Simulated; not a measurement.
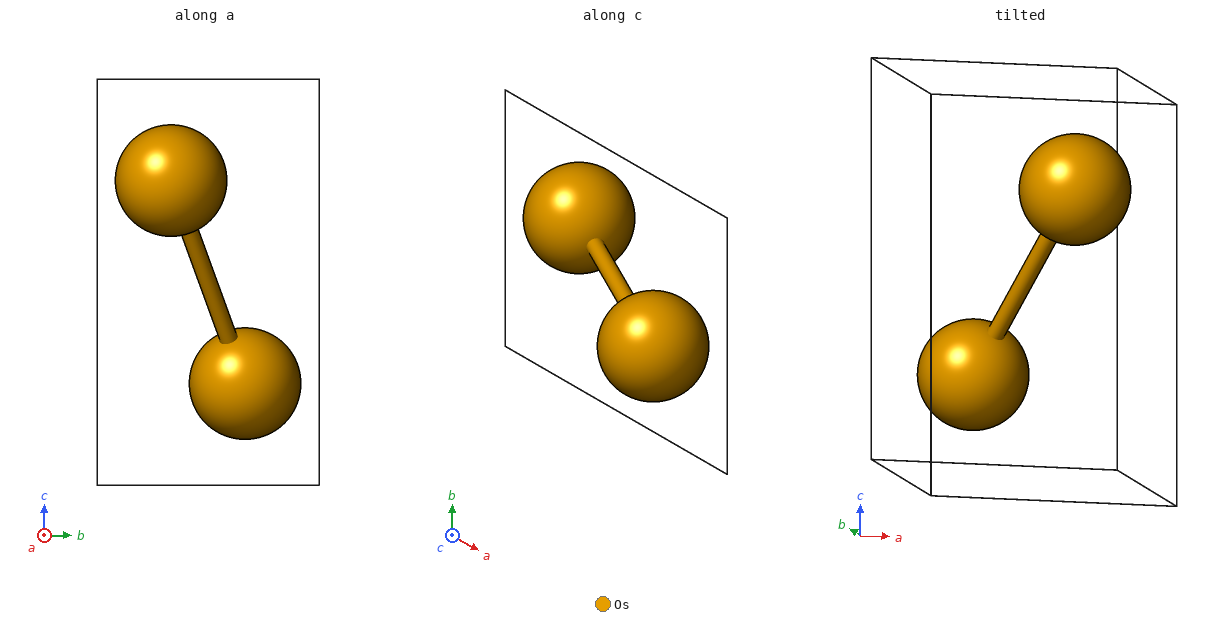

We look at a ball-and-stick model of the crystal along the a axis, along the c axis and slightly off an axis. The conventional unit cell is outlined; an atom on or near a face, edge or corner is repeated at each equivalent position. Cell: a = 2.698 Å, b = 2.698 Å, c = 4.274 Å, α = 90.00°, β = 90.00°, γ = 120.00°.

In words:

- The element is osmium.
- Space group: P6_3/mmc (No. 194). Lattice: primitive hexagonal.
- The structure is of the kind named hexagonal close-packed (Mg type).
- The cell holds two atoms.
- Each Os has twelve Os in an anticuboctahedral arrangement at about 2.6 to 2.7 Å.
- The bonds build a three-dimensional framework.

The structure comes from a structure as deposited in the Crystallography Open Database. It was relaxed at fixed volume with the program, DFT PBEsol, scalar-relativistic, plane waves, PAW.

At this level of theory the cell isn't at rest (compressed, at 14 GPa), so its distances can differ from those at equilibrium, the more so the softer the solid.

A run of the PBEsol fixed-volume relaxation behind this (2 atoms in its input) took 81 s of wall time on one thread of Intel Xeon at 2.5 GHz (Skylake/Cascade Lake), with a peak memory of 0.41 GiB. The host was shared with other jobs. The program was a development build.
